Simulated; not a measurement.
# YZnPO (R-3m): tuning threads

Aim: find the choice of threads that runs YZnPO fastest, at PBE. This setting moves, with any that are tied to it; all else stays.

Program: an electronic-structure code. These are calculated values, not measurements. Logs are shortened: lines on timing, memory, paths and dates and some standing lists are left out, and cuts for length are marked.

### Step 1. The structure

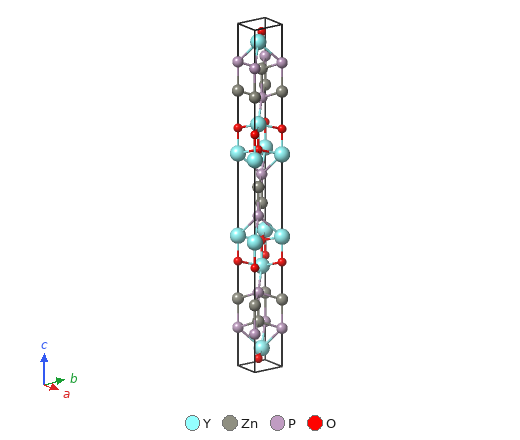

The structure, seen slightly off an axis (yttrium light teal, zinc grey, phosphorus pink, oxygen red).

The cell comes from a database or a generator and needn't be the stable form of this composition.

### Step 2. With threads 56

input.yaml reads:

```yaml
crystal:
  lattice:
    - [1.9537960808, 1.1280246932, 10.163761818]
    - [-1.9537960808, 1.1280246932, 10.163761818]
    - [0.0, -2.2560493864, 10.163761818]
  atoms:
    - { symbol: "Y", position: [0.620183, 0.620183, 0.620183] }
    - { symbol: "Y", position: [0.379817, 0.379817, 0.379817] }
    - { symbol: Zn, position: [0.803777, 0.803777, 0.803777] }
    - { symbol: Zn, position: [0.196223, 0.196223, 0.196223] }
    - { symbol: P, position: [0.111907, 0.111907, 0.111907] }
    - { symbol: P, position: [0.888093, 0.888093, 0.888093] }
    - { symbol: O, position: [0.694718, 0.694718, 0.694718] }
    - { symbol: O, position: [0.305282, 0.305282, 0.305282] }
kpoints:
  mp_grid: { grid: [8, 8, 8] }
scf:
  occupations: { method: fermi_dirac, width: 0.05 }
hamiltonian:
  xc: pbe
  pseudopotentials: { kind: all_electron, datasets: crystal }
output:
  forces: true
  stress: true
  eigenvalues: true
```

Potentials or basis: all-electron PAW datasets made for the crystal.

Command:

```bash
$ dft run input.yaml --threads 56 --pin off --max-ram 65536MiB --backend cpu --events-out ev --progress --plain --runs-dir out
```

Output:

```text
Warning: RAYON_NUM_THREADS=56 ignored (pool sized by the plan → 56); use --threads N
basis.fft_grid_basis auto: the FFT boxes are laid along the combinations [[1, 0, -1], [0, 1, -1], [0, 0, 1]] of the cell's own vectors, 3.908, 3.908 and 10.411 Å long. The dense box has 24×24×60 points. Along the cell's own vectors, as sized, it would have 60×60×60, 6.25 times as many. Of the 12 symmetry operations that the crystal satisfies within crystal.symmetry.tolerance (time reversal apart; of a slab, those that keep its plane) the dense box along the cell's own vectors carries 12, and the one as laid loses 8 of those. basis.fft_grid_basis: typed keeps the cell's own vectors: state it where this run's energies or levels are differenced outside the engine with another run's, or held beside a run that keeps those vectors.
hamiltonian.pseudopotentials.datasets: crystal makes datasets for this crystal and solves the spheres of its atoms anew in each pass: cutoff 280.0 eV, the density's 1120.0 eV; for an error of 0.50 meV an atom under PBE, 4.0 meV for the cell; an energy difference from a run of another recipe may be off by several times the error for the cell, under r2SCAN by more, where some 0.1 meV an atom stays at smaller errors; O in spheres of 1.058 Å, 6 of its electrons in bands; P in spheres of 1.027 Å, 5 of its electrons in bands; Zn in spheres of 1.349 Å, 12 of its electrons in bands; Y in spheres of 1.207 Å, 11 of its electrons in bands
Engine: dft, aarch64-unknown-linux-gnu
Pseudopotentials: kind: all_electron
Pseudopotential: Y, paw, valence charge 11, recommended cutoff 280 eV (normal), crystal/all_electron/pbe/scalar/gaussian/Y, Koelling and Harmon's equation, gaussian nucleus
Pseudopotential: Zn, paw, valence charge 12, recommended cutoff 280 eV (normal), crystal/all_electron/pbe/scalar/gaussian/Zn, Koelling and Harmon's equation, gaussian nucleus
Pseudopotential: P, paw, valence charge 5, recommended cutoff 280 eV (normal), crystal/all_electron/pbe/scalar/gaussian/P, Koelling and Harmon's equation, gaussian nucleus
Pseudopotential: O, paw, valence charge 6, recommended cutoff 280 eV (normal), crystal/all_electron/pbe/scalar/gaussian/O, Koelling and Harmon's equation, gaussian nucleus
Functional definition: PBE
  parameter kappa = 0.804
  parameter beta = 0.06672455060314922
  exchange = pbe_x(kappa = kappa, mu = beta*pi^2/3)
  correlation = pbe_c(beta = beta)
Crystal: 8 atoms, lattice volume = 134.401 Å³
Basis set: ecut = 280 eV, 1437 PW (Γ), FFT grids on a1−a3, a2−a3, a3, exchange–correlation on 48×48×120 points (8 copies of the dense FFT grid, shifted against one another)
Bands: 42, of which v1, the nominal top of the filled ones, is band 34 counted from 1 (33 counted from 0)
Symmetry: 12 space group operations
Space group: R-3m (ITA 166), of the structure as read, at distance tolerance 5.1e-5 Å
k-points: 65 of 512
Non-local potential: Y, projectors of the file, l = 0: 2, l = 1: 2, l = 2: 1
Non-local potential: Zn, projectors of the file, l = 0: 1, l = 1: 1, l = 2: 2
Non-local potential: P, projectors of the file, l = 0: 1, l = 1: 1
Non-local potential: O, projectors of the file, l = 0: 2, l = 1: 2
PAW form: soft (Blöchl's): semilocal exchange-correlation on the pseudo side does not see the compensation charge
PAW one-centre angular grid: Y, 590 points (default); XC on its mesh's 1849 points in the sphere
PAW one-centre angular grid: Zn, 590 points (default); XC on its mesh's 1917 points in the sphere
PAW one-centre angular grid: P, 110 points (default); XC on its mesh's 1895 points in the sphere
PAW one-centre angular grid: O, 110 points (default); XC on its mesh's 1963 points in the sphere
Initial density: superposition of atomic densities (neutral atoms: chi_scale 0, normalization atom)
Initial wavefunctions: pseudopotential atomic-orbital guess
Functional: x = pbe(κ = 0.804, μ = 0.2195149727645171), c = pbe(β = 0.06672455060314922)
[... 20 lines left out ...]
Internal energy: -304709.539107 eV  (E = F + TS)
E sigma→0 (E₀):  -304709.539107 eV
Entropy (-TS):   -0.000000 eV (-0.000 meV/atom)
Past the cutoff: the bands carry plane waves up to 1.75 times it, of which those up to 1.5 times it add -0.000275 eV an atom, each by itself; the spheres take 0.000270 eV an atom off the energy for waves past 1.75 times it
By the cutoff:   a pressure is off by up to 0.007 GPa (1.2 times the spheres' own share and the shells' term, over an atom's volume, and 0.004 GPa: a bound that held against runs at twice the plane waves)
Past the cutoffs: a stress includes 0.0023 GPa for waves and charges beyond them, in addition to the slope of what the spheres take
In the spheres:  the bands' charges fall short by 1.4e-6 e at most (sound up to 1e-3)
Fermi energy:    12.349506 eV
--- Per-component energies (eV) ---
  E_band       = 9.337533
  E_kinetic    = 960.349199
  E_local      = -3271.970201  (includes V_loc(G=0)·N_el)
  E_nonlocal   = -415.384546
  E_hartree    = 1621.473030
  E_xc         = -498.759087
  E_vxc        = -639.042194  (∫ρ·V_xc dr)
  E_paw        = -308426.108404  (= ΣΔE_a)
  E_vpaw       = -10019.558023  (= ΣTr[D̂ρ^β])
  E_ewald      = -4831.133447
  E_smearing   = -0.000000  (= −TS)
  E_closure    = 10151.994350  (closes the sum)
  Σ components = -304709.539107   (vs F -304709.539107, Δ=0.00e0)
  The terms above E_closure are by the made datasets' own strengths, without shells solved beside the bands.
--- Forces (eV/Å), atoms counted from 1 ---
  atom   1  Y      0.00000000     0.00000000     0.14576183
  atom   2  Y     -0.00000000    -0.00000000    -0.14576183
  atom   3  Zn    -0.00000000    -0.00000000    -0.01760043
  atom   4  Zn     0.00000000     0.00000000     0.01760043
  atom   5  P      0.00000000     0.00000000     0.00365937
  atom   6  P     -0.00000000    -0.00000000    -0.00365937
  atom   7  O      0.00000000     0.00000000    -0.04086493
  atom   8  O     -0.00000000    -0.00000000     0.04086493
  max |Σ_I F_I| component: 9.25e-18 eV/Å
--- Stress (GPa, compression-positive) ---
       -0.994973       0.000000       0.000000
        0.000000      -0.994973       0.000000
        0.000000       0.000000      -0.904631
  P = ⅓ Tr σ = -0.9649 GPa (-9.649 kbar)
--- Band table (eV; the first three rows and the last of 65) ---
  k-point 0: bands = ["-30.9502", "-30.9099", "-11.4415", "-10.8912", "-10.8912", "-10.8688", "-10.8252", "-10.8252", "-6.3913", "-6.3644", "-0.1692", "0.7236", "4.1796", "4.1796", "4.2799", "4.2799", "4.3572", "4.5273", "4.5273", "4.6916", "4.8163", "4.8163", "6.3563", "6.8240", "6.8240", "7.2982", "7.3998", "7.3998", "8.2006", "10.7298", "11.0241", "11.0241", "11.6318", "11.6318", "13.0544", "13.3278", "14.2917", "14.2917"]
  k-point 1: bands = ["-30.9459", "-30.9083", "-11.4468", "-11.0082", "-10.9036", "-10.8709", "-10.8404", "-10.8322", "-6.3104", "-6.2875", "-0.0395", "0.8141", "4.1665", "4.2063", "4.2561", "4.3060", "4.3811", "4.5193", "4.5700", "4.6942", "4.7617", "4.8154", "6.4350", "6.7792", "6.8714", "7.0642", "7.5475", "7.7220", "8.2206", "9.8725", "10.6165", "10.6393", "10.7741", "11.3759", "13.3929", "13.8265", "14.3058", "14.6035"]
  k-point 2: bands = ["-30.9350", "-30.9049", "-11.4780", "-11.2140", "-10.9448", "-10.9327", "-10.8498", "-10.8435", "-6.1322", "-6.1176", "0.3207", "1.0504", "4.1508", "4.2556", "4.2773", "4.3604", "4.4281", "4.5085", "4.6100", "4.7000", "4.7125", "4.8120", "6.6198", "6.6558", "6.9949", "7.0709", "7.6270", "7.9127", "8.1245", "8.6150", "9.3506", "9.9614", "10.4775", "10.8705", "13.7619", "13.9288", "14.2500", "14.5946"]
  k-point 64: bands = ["-30.9502", "-30.9099", "-11.4414", "-10.8912", "-10.8912", "-10.8690", "-10.8252", "-10.8252", "-6.3914", "-6.3638", "-0.2024", "0.7700", "4.1790", "4.1790", "4.2803", "4.2803", "4.3885", "4.5275", "4.5275", "4.6887", "4.8166", "4.8166", "6.3221", "6.8258", "6.8258", "6.9283", "7.3962", "7.3962", "8.8969", "10.2218", "11.0033", "11.0033", "11.6889", "11.6889", "13.1839", "13.7247", "14.2917", "14.2917"]
```

Run time: 6.8 s. Hardware: 56 threads of Arm Neoverse N1, host not shared; peak memory 2.7 GiB.

What came out:

- Free energy: -304709.5391 eV
- Pressure: -1.0 GPa
- Largest force: 0.146 eV/Å
- Band gap on the k mesh: 1.36 eV, indirect (least direct gap 1.42 eV)

### Step 3. With threads 32

input.yaml is that of step 2.

Potentials or basis: all-electron PAW datasets made for the crystal.

Command:

```bash
$ dft run input.yaml --threads 32 --pin off --max-ram 65536MiB --backend cpu --events-out ev --progress --plain --runs-dir out
```

It took 7.8 s on 32 threads of Arm Neoverse N1, host not shared; peak memory 2.2 GiB.

The run converged. Its results:

| Property | Result |
| --- | --- |
| Free energy | -304709.5391 eV |
| Pressure | -1.0 GPa |
| Largest force | 0.146 eV/Å |
| Band gap on the k mesh | 1.36 eV, indirect (least direct gap 1.42 eV) |

### Step 4. With threads 16

input.yaml is that of step 3.

Command:

```bash
$ dft run input.yaml --threads 16 --pin off --max-ram 65536MiB --backend cpu --events-out ev --progress --plain --runs-dir out
```

Run time: 11 s. Hardware: 16 threads of Arm Neoverse N1, host not shared; peak memory 1.8 GiB.

Results (log left out):

| Item | Value |
| --- | --- |
| Free energy | -304709.5391 eV |
| Pressure | -1.0 GPa |
| Largest force | 0.146 eV/Å |
| Band gap on the k mesh | 1.36 eV, indirect (least direct gap 1.42 eV) |

### Step 5. With threads 8

input.yaml is that of step 4.

Command:

```bash
$ dft run input.yaml --threads 8 --pin off --max-ram 65536MiB --backend cpu --events-out ev --progress --plain --runs-dir out
```

Wall time 18 s (8 threads of Arm Neoverse N1, host not shared); peak memory 1.6 GiB.

Results (log left out):

```yaml
Free_energy: -304709.5391 eV
Pressure: -1.0 GPa
Largest_force: 0.146 eV/Å
Band_gap_on_the_k_mesh: 1.36 eV, indirect (least direct gap 1.42 eV)
```

### Step 6. With threads 4

input.yaml is that of step 5.

Potentials or basis: all-electron PAW datasets made for the crystal.

Command:

```bash
$ dft run input.yaml --threads 4 --pin off --max-ram 65536MiB --backend cpu --events-out ev --progress --plain --runs-dir out
```

Run time: 33 s. Hardware: 4 threads of Arm Neoverse N1, host not shared; peak memory 1.5 GiB.

Results (log left out):

| Quantity | Value |
| --- | --- |
| Free energy | -304709.5391 eV |
| Pressure | -1.0 GPa |
| Largest force | 0.146 eV/Å |
| Band gap on the k mesh | 1.36 eV, indirect (least direct gap 1.42 eV) |

### Step 7. Result

```tsv
threads	energy less the last converged row (meV/atom)	SCF cycles	wall time (s)	peak memory (GiB)
56	0.00	11	6.8	2.7
32	0.00	11	7.8	2.2
16	0.00	11	11	1.8
8	0.00	11	18	1.6
4	0.00	11	33	1.5
```

Fastest here: 56 (6.8 s), level within noise with 32; slowest of those that converged: 4 (33 s). These are single runs, one after another on one machine, so differences under about a fifth mean little.
